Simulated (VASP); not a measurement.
**VO₂: 7 runs along one coordinate**

System: VO₂ (C2/m, 3 atoms in the cell).
Method: Kohn-Sham DFT of a periodic cell, PBEsol, VASP PAW PBE potentials, recommended, spin-polarised (VASP 6.6.1).

The 7 runs differ only in the geometry, by an even scaling of the cell at fixed fractional positions. The structure derives from a Materials Project entry.

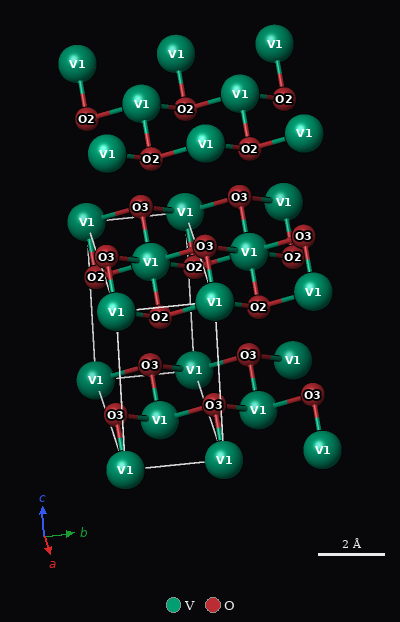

Figure 1. The structure of run 4 (ball-and-stick view of the cell 2 times as large as that of the calculation, set on its symmetry axes, repeated 1 × 2 × 2, seen at an oblique angle; atoms are numbered from 1 in the order of the input).

## INCAR of run 4
```
SYSTEM = VO2
PREC = Accurate
ENCUT = 520
EDIFF = 1E-7
ISMEAR = -1
SIGMA = 0.05
LREAL = .False.
LASPH = .True.
NELM = 150
ALGO = Normal
ISIF = 2
LWAVE = .False.
LCHARG = .False.
ISPIN = 2
MAGMOM = 2 0 0
LORBIT = 11
LMAXMIX = 4
GGA = PS
NBANDS = 24
```

## KPOINTS of run 4
```
regular mesh
0
Gamma
  10 10 6
  0 0 0
```

## POSCAR of run 4
```
VO2
1.0
    2.5120750000     -1.5335970000      0.0000000000
    2.5120750000      1.5335970000      0.0000000000
   -1.5529080000      0.0000000000      4.8032290000
V O
1 2
Direct
    0.0000000000      0.0000000000      0.0000000000
    0.2616710000      0.2616710000      0.7989200000
    0.7383290000      0.7383290000      0.2010800000
```

Command:
```bash
cat potpaw_PBE.64/V_sv/POTCAR potpaw_PBE.64/O/POTCAR > POTCAR
mpirun -np 1 vasp_std > vasp.out
```

Run 2 differs from it as follows:
```diff
-    2.5120750000     -1.5335970000      0.0000000000
-    2.5120750000      1.5335970000      0.0000000000
-   -1.5529080000      0.0000000000      4.8032290000
+    2.4781238786     -1.5128701754      0.0000000000
+    2.4781238786      1.5128701754      0.0000000000
+   -1.5319201840      0.0000000000      4.7383125422
```

## Results, with one run withheld

```tsv
run	volume per atom (Å³)	free energy per atom, from the lowest run given (meV)	pressure (GPa)
1	11.596	0.00	−1.67
2	11.843	?	?
3	12.090	16.49	−9.24
4	12.336	32.86	−12.42
5	12.583	53.85	−15.26
6	12.830	78.96	−17.75
7	13.077	107.74	−19.99
```

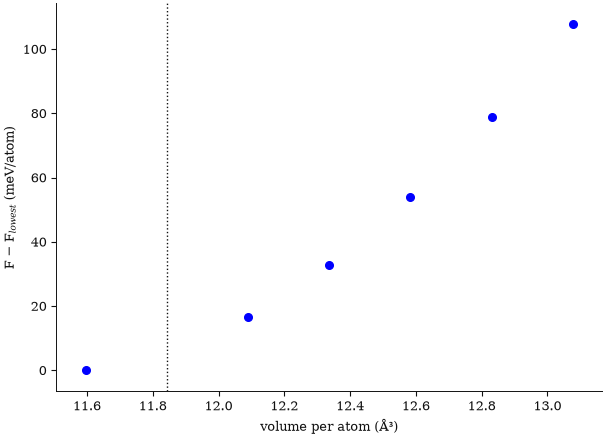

Figure 2. Free energy per atom of the runs given; the dotted line marks run 2.

What should run 2 give?

A cubic polynomial in V^(−2/3) (the Birch–Murnaghan form), fitted to the 6 runs given, misses them by at most 0.02 meV per atom. With x = V^(−2/3) − 0.18663 Å⁻², it reads F = 38.105 − 8083.1 x + 4.1864e+05 x² + 6.5413e+05 x³ (meV per atom). At run 2 it gives 5.31 meV per atom, and the run itself gives 5.33. The slope of the fit gives a pressure −dF/dV of −5.43 GPa there, and the run prints −5.67 GPa. The two needn't agree exactly: the fit is approximate, and the printed stress carries an error of its own. The fit has no minimum inside this range.

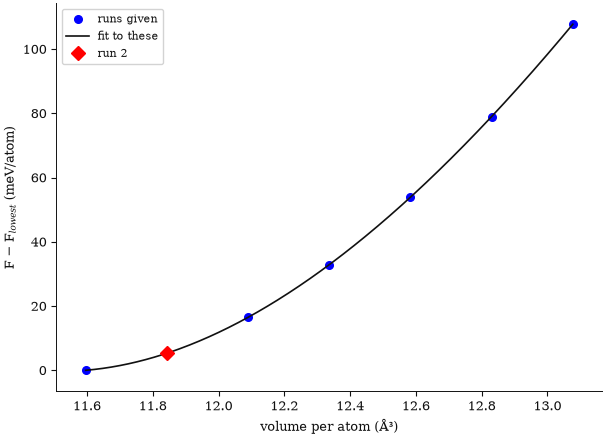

Figure 3. The fit and the withheld run.

## OSZICAR and lines of OUTCAR (run 2)
```
N       E                     dE             d eps       ncg     rms          rms(c)
DAV:   1     0.232665150137E+03    0.23267E+03   -0.12964E+04 16520   0.108E+03
DAV:   2    -0.232572342351E+02   -0.25592E+03   -0.24327E+03 18688   0.345E+02
DAV:   3    -0.342143545248E+02   -0.10957E+02   -0.10908E+02 19152   0.771E+01
DAV:   4    -0.342818097967E+02   -0.67455E-01   -0.67451E-01 19056   0.664E+00
DAV:   5    -0.342823129228E+02   -0.50313E-03   -0.50312E-03 19656   0.563E-01    0.345E+01
DAV:   6    -0.292935979742E+02    0.49887E+01   -0.52811E+01 19320   0.587E+01    0.192E+01
DAV:   7    -0.279156301400E+02    0.13780E+01   -0.56279E+01 18152   0.496E+01    0.157E+01
DAV:   8    -0.267178500612E+02    0.11978E+01   -0.32013E+00 18368   0.151E+01    0.381E+00
DAV:   9    -0.266902219167E+02    0.27628E-01   -0.44354E-01 18824   0.448E+00    0.142E+00
DAV:  10    -0.266891346713E+02    0.10872E-02   -0.30321E-02 18032   0.149E+00    0.820E-01
DAV:  11    -0.266868628847E+02    0.22718E-02   -0.69189E-03 18904   0.691E-01    0.415E-01
DAV:  12    -0.266871854758E+02   -0.32259E-03   -0.11277E-02 19992   0.581E-01    0.176E-01
DAV:  13    -0.266871696786E+02    0.15797E-04   -0.32665E-04 18448   0.188E-01    0.136E-01
DAV:  14    -0.266870809738E+02    0.88705E-04   -0.35108E-04 18064   0.180E-01    0.518E-02
DAV:  15    -0.266870934610E+02   -0.12487E-04   -0.70713E-05 17160   0.582E-02    0.226E-02
DAV:  16    -0.266870971488E+02   -0.36878E-05   -0.15802E-05 17152   0.312E-02    0.913E-03
DAV:  17    -0.266870985297E+02   -0.13808E-05   -0.30352E-06 17568   0.123E-02    0.609E-03
DAV:  18    -0.266870988815E+02   -0.35182E-06   -0.15122E-06 17192   0.109E-02    0.205E-03
DAV:  19    -0.266870990004E+02   -0.11895E-06   -0.15807E-07 16808   0.311E-03    0.800E-04
DAV:  20    -0.266870990285E+02   -0.28042E-07   -0.16620E-08 13240   0.991E-04
   1 F= -.26687099E+02 E0= -.26678303E+02  d E =-.175921E-01  mag=     0.9999
[... from OUTCAR:]
  free energy    TOTEN  =       -26.68709903 eV
  energy without entropy =      -26.66950694  energy(sigma->0) =      -26.67830298
 E-fermi :   4.0797     XC(G=0): -10.6379     alpha+bet :-11.3007
  free  energy   TOTEN  =       -26.6870990285 eV
  energy  without entropy=      -26.6695069381  energy(sigma->0) =      -26.67830298
```

Wall time of the runs with 3 atoms in the input: PBEsol equation of state (6 runs), 2 to 2.2 min each; PBEsol single point, 2 min. They ran on one MPI rank of Intel Xeon 6975P-C (Granite Rapids). Each time covers all that its run computed. The hosts were shared with other jobs.
